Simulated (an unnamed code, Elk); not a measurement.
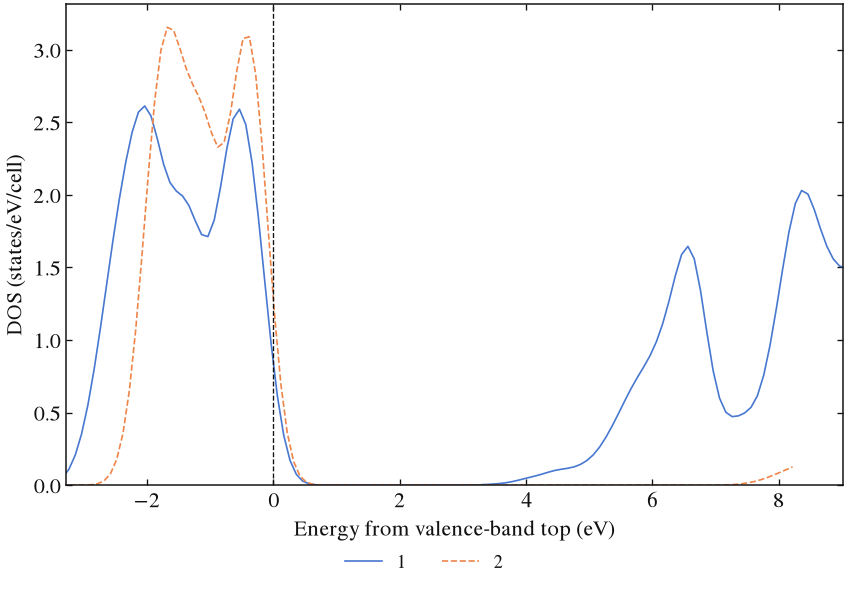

Total densities of states of CsCl-type NaCl, space group Pm-3m (No. 221), 2 atoms in the cell (cubic a = 3.502 Å), by two methods on the same cell. The DOS curves are built from the levels of the k mesh with Gaussians 0.55 eV wide, which also blur the band edges; ripples of that width can come from the mesh. Each is counted from its own valence-band top.

Which curve is which? The methods: TB-mBJ (Elk), LDA (unnamed code).

Answer. 1 is LDA (unnamed code); 2 is TB-mBJ (Elk). LDA (unnamed code) gives a gap of 3.60 eV and TB-mBJ (Elk) gives a gap of 7.57 eV.

Settings. LDA (unnamed code): unnamed-code PAW, no spin polarisation, no spin-orbit coupling, 8×8×8 k mesh, 420 eV cutoff, Fermi-Dirac smearing of 0.05 eV (unnamed code). TB-mBJ (Elk): all-electron APW+lo, no spin polarisation, no spin-orbit coupling, 8×8×8 k mesh, Fermi-Dirac smearing of 0.05 eV (Elk 11.2.3 (patched build)).

Gaps are the smallest over all k points computed. The two runs differ in program as well. The usual form of NaCl is rocksalt. LDA (unnamed code): the PAW data sets were made with another functional. LDA, GGA and most meta-GGA functionals understate gaps. TB-mBJ (Elk): this is a model potential without an energy functional, so only levels have meaning.

Wall-clock times with 2 atoms in the input: LDA band structure in the unnamed code, 1.9 s on 2 threads of Intel Xeon at 2.7 GHz. The hosts were shared with other jobs. The unnamed code was a development build.
